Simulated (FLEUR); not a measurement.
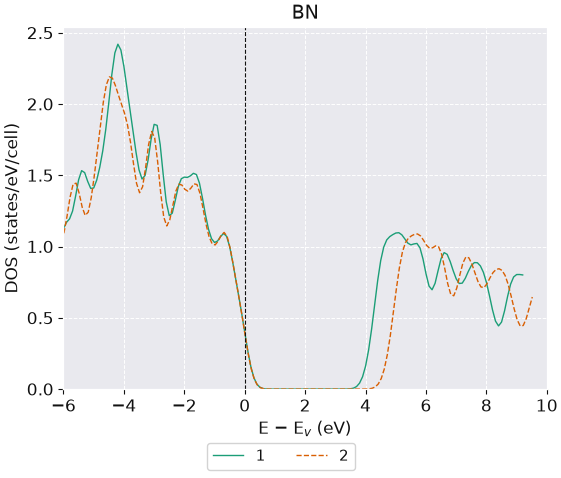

Total densities of states of layered hexagonal BN, space group P6_3/mmc, 4 atoms in the cell (a = 2.498 Å, c = 6.636 Å (hexagonal axes)), by two methods on the same cell. The DOS curves are built from the levels of the k mesh with Gaussians 0.55 eV wide, which also blur the band edges; ripples of that width can come from the mesh. Each is counted from its own valence-band top.

Which curve is which? The methods: LDA, SCAN.

Answer. 1 is LDA; 2 is SCAN. LDA gives a gap of 4.05 eV and SCAN gives a gap of 4.68 eV.

Settings. LDA: all-electron, no spin polarisation, no spin-orbit coupling, 12×12×4 k mesh, Fermi-Dirac smearing of 0.05 eV (FLEUR). SCAN: all-electron, no spin polarisation, no spin-orbit coupling, 12×12×4 k mesh, Fermi-Dirac smearing of 0.05 eV (FLEUR).

Gaps are the smallest over all k points computed. LDA, GGA and most meta-GGA functionals understate gaps. SCAN: the meta-GGA is that of a development version, with a GGA for the radial functions and cores and without core tails.

Wall times with 4 atoms in the input: LDA band structure, 43 s on 4 MPI ranks of Intel Xeon Platinum 8488C (Sapphire Rapids); SCAN band structure, 5.6 min on one thread of Arm Neoverse V1. The times give a sense of scale, and aren't a controlled comparison. The hosts were shared with other jobs.
